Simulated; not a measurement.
Geometry relaxation of TiSe (part 2 of 2)

The same run, continued: TiSe (4 atoms in the cell); DFT PBEsol, scalar-relativistic, plane waves, PAW, no spin polarisation; cutoff 420 eV, 12×12×8 k-mesh, Gaussian smearing of 0.1 eV. The structure derives from an entry of the Crystallography Open Database. It belongs to a series of runs on one base structure; here: volume × 0.94, shape and atoms relaxed.

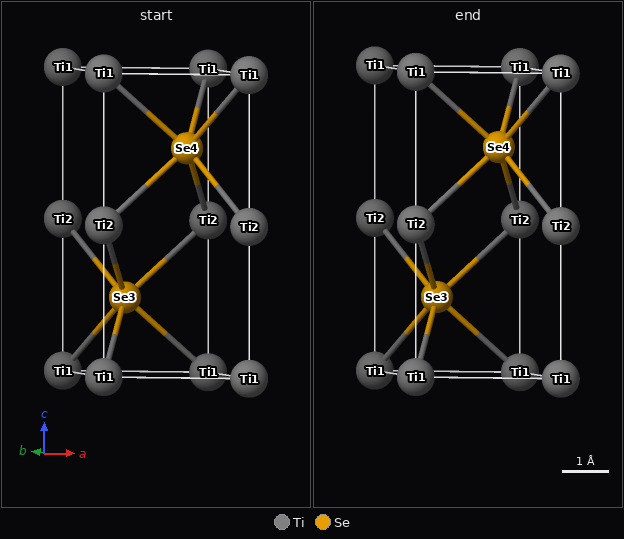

Fig. 1: Before (left) and after (right) the relaxation, at one scale (ball-and-stick view of the cell of the calculation, seen at an oblique angle). No atom moves by more than 0.005 Å relative to the cell. The drawn cell changes at constant volume: a = b 3.281 → 3.272 Å (−0.3 %), c 6.652 → 6.686 Å (+0.5 %). The space group stays P6_3/mmc (No. 194). Over 2 geometry steps the energy falls by 1.3 meV per cell of the calculation. All forces vanish by symmetry, so only the cell relaxes. Pressure: 8.93 GPa at the start and 8.72 GPa at the end. A last SCF at the same geometry on a re-selected plane-wave basis shifts the energy by next to nothing (0.0 meV per cell of the calculation). (Atoms are counted from 1 in the order of the input.)

```
basis re-selected at this cell: Δ(F+E_penalty+E_count) = -3.970e-7 eV, ΔP = -0.000 GPa vs the last step (what re-selecting the basis moved, of the pressure what is left beyond the Pulay correction that the steps carried, after the strain that the cell walked since its last selection, with what the two solves' SCF thresholds leave and, on support functions, any second-order correction that the steps lacked; it is no measure of the basis error at this ecutwfc). This SCF's stress stands 3.97e-3 GPa from its target on what of the cell is left free (relax.cell.stress_tol is 1.00e-1 GPa) and its largest allowed force component is 4.05e-17 eV/Å (relax.f_tol is 1.00e-2 eV/Å): within both
SCF converged after 7 iterations
Free energy (F): -15800.935762 eV
Harris-Foulkes:  -15800.935762 eV  (|F-HF|=0.00e0)
Internal energy: -15800.925006 eV  (E = F + TS)
E sigma→0 (E₀):  -15800.930384 eV
Entropy (-TS):   -0.010756 eV (-2.689 meV/atom)
Fermi energy:    16.131595 eV
--- Per-component energies (eV) ---
  E_band       = -821.743299
  E_kinetic    = 797.585152
  E_local      = -5356.389655  (includes V_loc(G=0)·N_el)
  E_nonlocal   = -1164.599028
  E_hartree    = 2629.375412
  E_xc         = -407.562393
  E_vxc        = -449.320000  (∫ρ·V_xc dr)
  E_paw        = -5782.575186  (= ΣΔE_a)
  E_vpaw       = 92.230410  (= ΣTr[D̂ρ^β])
  E_aug_tail   = -0.000997  (compensation charges beyond the density's cutoff)
  E_ewald      = -6519.053980
  E_core_change = 2.295669  (= ΣΔE_core)
  E_smearing   = -0.010756  (= −TS)
  E_closure    = -0.000000  (closes the sum)
  Σ components = -15800.935762   (vs F -15800.935762, Δ=0.00e0)
--- Forces (eV/Å), atoms counted from 1 ---
  atom   1  Ti     0.00000000     0.00000000     0.00000000
  atom   2  Ti    -0.00000000     0.00000000     0.00000000
  atom   3  Se    -0.00000000     0.00000000     0.00000000
  atom   4  Se     0.00000000    -0.00000000     0.00000000
  max |Σ_I F_I| component: 4.63e-18 eV/Å
--- Stress (GPa, compression-positive) ---
        8.721387       0.000000       0.000000
        0.000000       8.721387       0.000000
        0.000000       0.000000       8.727348
  P = ⅓ Tr σ = 8.7234 GPa (87.234 kbar)
--- Band table (eV; the first three rows and the last of 95) ---
  k-point 0: bands = ["-40.7851", "-40.7750", "-32.6737", "-32.6737", "-32.6736", "-32.6736", "-32.6675", "-32.6671", "-32.6595", "-32.6595", "-32.6592", "-32.6592", "-17.3889", "-17.2323", "-17.0945", "-17.0945", "-17.0816", "-17.0816", "-0.1454", "1.0968", "8.1156", "12.9420", "12.9420", "12.9496", "13.8010", "15.5964", "15.5964", "15.9334", "15.9334", "16.2149", "16.2149", "17.3584", "17.3584", "17.5116"]
  k-point 1: bands = ["-40.7848", "-40.7754", "-32.6737", "-32.6737", "-32.6736", "-32.6736", "-32.6675", "-32.6671", "-32.6595", "-32.6595", "-32.6592", "-32.6592", "-17.3831", "-17.2384", "-17.0940", "-17.0940", "-17.0821", "-17.0821", "-0.1066", "1.0370", "8.2468", "12.4330", "12.9900", "12.9900", "14.2363", "15.1391", "15.1391", "16.2428", "16.2428", "16.3790", "16.3790", "17.3724", "17.3793", "17.3793"]
  k-point 2: bands = ["-40.7837", "-40.7765", "-32.6737", "-32.6737", "-32.6736", "-32.6736", "-32.6675", "-32.6671", "-32.6594", "-32.6594", "-32.6593", "-32.6593", "-17.3663", "-17.2556", "-17.0926", "-17.0926", "-17.0835", "-17.0835", "0.0065", "0.8746", "8.6220", "11.6013", "13.1332", "13.1332", "14.5933", "14.5933", "14.8533", "16.3233", "16.3233", "16.7336", "16.7336", "17.0117", "17.6051", "17.6051"]
  k-point 94: bands = ["-40.7556", "-40.7556", "-32.6752", "-32.6752", "-32.6741", "-32.6741", "-32.6646", "-32.6646", "-32.6564", "-32.6564", "-32.6562", "-32.6562", "-17.2535", "-17.2535", "-17.2329", "-17.2329", "-17.2309", "-17.2309", "2.2107", "2.2107", "9.7214", "9.7214", "10.1837", "10.1837", "11.0948", "11.0948", "15.5436", "15.5436", "17.7441", "17.7441", "17.8283", "17.8283", "18.1264", "18.1264"]
--- Relaxed structure (3 steps of the walk, 3 accepted, 1 SCFs on fresh bases) ---
  F+E_penalty+E_count = -15800.93576156 eV   max|allowed force component| = 4.048e-17 eV/Å   (the final SCF, on the basis selected at the relaxed cell)
  cell:  # Å, volume = 61.9948 Å³
    - [3.2720159346099407, 2.879196187492412e-11, -1.398761178344037e-30]
    - [-1.636007967329905, 2.8336489209452953, -1.377379831325049e-19]
    - [1.5374588817879655e-33, -3.224723817345783e-19, 6.686425603646929]
  atoms:
    - { symbol: Ti, position: [1.7121791500173474e-34, -4.88666454985834e-35, -1.5080579124691647e-37] }
    - { symbol: Ti, position: [1.8055593228630336e-34, -4.81482486096809e-35, 0.49999999999999994] }
    - { symbol: Se, position: [0.3333333333333332, 0.6666666666666669, 0.24999999999999997] }
    - { symbol: Se, position: [0.6666666666666667, 0.33333333333333337, 0.7499999999999998] }
```

## Trajectory as extended XYZ (Å, eV, eV/Å), 4 frames, from step=1 to step=4
```
4
Lattice="3.2806 0.0000 0.0000 -1.6403 2.8411 0.0000 0.0000 0.0000 6.6515" Properties=species:S:1:pos:R:3:forces:R:3 step=1 energy=-15800.93450 pressure_GPa=8.93
Ti    0.0000    0.0000    0.0000    0.0000   0.0000   0.0000
Ti    0.0000    0.0000    3.3258    0.0000   0.0000   0.0000
Se    0.0000    1.8940    1.6629    0.0000   0.0000   0.0000
Se    1.6403    0.9470    4.9886    0.0000   0.0000   0.0000
4
Lattice="3.2669 0.0000 0.0000 -1.6334 2.8292 0.0000 0.0000 0.0000 6.7074" Properties=species:S:1:pos:R:3:forces:R:3 step=2 energy=-15800.93531 pressure_GPa=8.60
Ti    0.0000    0.0000    0.0000    0.0000   0.0000   0.0000
Ti    0.0000    0.0000    3.3537    0.0000   0.0000   0.0000
Se    0.0000    1.8861    1.6769    0.0000   0.0000   0.0000
Se    1.6334    0.9431    5.0306    0.0000   0.0000   0.0000
4
Lattice="3.2720 0.0000 0.0000 -1.6360 2.8336 0.0000 0.0000 0.0000 6.6864" Properties=species:S:1:pos:R:3:forces:R:3 step=3 energy=-15800.93576 pressure_GPa=8.72
Ti    0.0000    0.0000    0.0000    0.0000   0.0000   0.0000
Ti    0.0000    0.0000    3.3432    0.0000   0.0000   0.0000
Se    0.0000    1.8891    1.6716    0.0000   0.0000   0.0000
Se    1.6360    0.9446    5.0148    0.0000   0.0000   0.0000
4
Lattice="3.2720 0.0000 0.0000 -1.6360 2.8336 0.0000 0.0000 0.0000 6.6864" Properties=species:S:1:pos:R:3:forces:R:3 step=4 energy=-15800.93576 pressure_GPa=8.72
Ti    0.0000    0.0000    0.0000    0.0000   0.0000   0.0000
Ti    0.0000    0.0000    3.3432    0.0000   0.0000   0.0000
Se    0.0000    1.8891    1.6716    0.0000   0.0000   0.0000
Se    1.6360    0.9446    5.0148    0.0000   0.0000   0.0000
```

The run was set up as follows.

## Input file
```yaml
crystal:
  lattice:
    - [3.2805888143, 0.0, 0.0]
    - [-1.6402944072, 2.8410732525, 0.0]
    - [0.0, 0.0, 6.6515251464]
  atoms:
    - { symbol: Ti, position: [0.0, 0.0, 0.0] }
    - { symbol: Ti, position: [0.0, 0.0, 0.5] }
    - { symbol: Se, position: [0.3333333333, 0.6666666667, 0.25] }
    - { symbol: Se, position: [0.6666666667, 0.3333333333, 0.75] }
basis:
  ecutwfc: 420
kpoints:
  mp_grid: { grid: [12, 12, 8] }
hamiltonian:
  xc: pbesol
scf:
  occupations: { method: gaussian, width: 0.1 }
output:
  forces: true
  stress: true
  eigenvalues: true
relax:
  adjacent_minimum: "off"
  f_tol: 0.01
  max_steps: 30
  cell: { stress_tol: 0.1, fix: [volume] }
```

Launch command:
```bash
dft run input.yaml --threads 1 --pin off --max-ram 2560MiB --backend cpu --events-out ev --progress --plain --runs-dir out
```

## Summary

- outcome: converged
- space group (tolerance 0.01 Å): P6₃/mmc (194)
- electrons treated: 56
- free energy: −15800.9358 eV
- Fermi energy: 16.132 eV
- gap on the k-point mesh: none (metallic)
- pressure: 8.72 GPa
- final volume: 61.99 Å³
- largest force (length of the vector) at the end: under 0.001 eV/Å
- final cell: a = 3.272 Å, b = 3.272 Å, c = 6.686 Å, α = 90.00°, β = 90.00°, γ = 120.00°
- hardware: 1 thread of Arm Neoverse V1, 24 GiB of memory available, shared host
- wall time: 48 s
- peak memory: 0.45 GiB

## Remarks

The cell is under a pressure of 8.7 GPa at this level, so it is not at its volume of zero pressure.
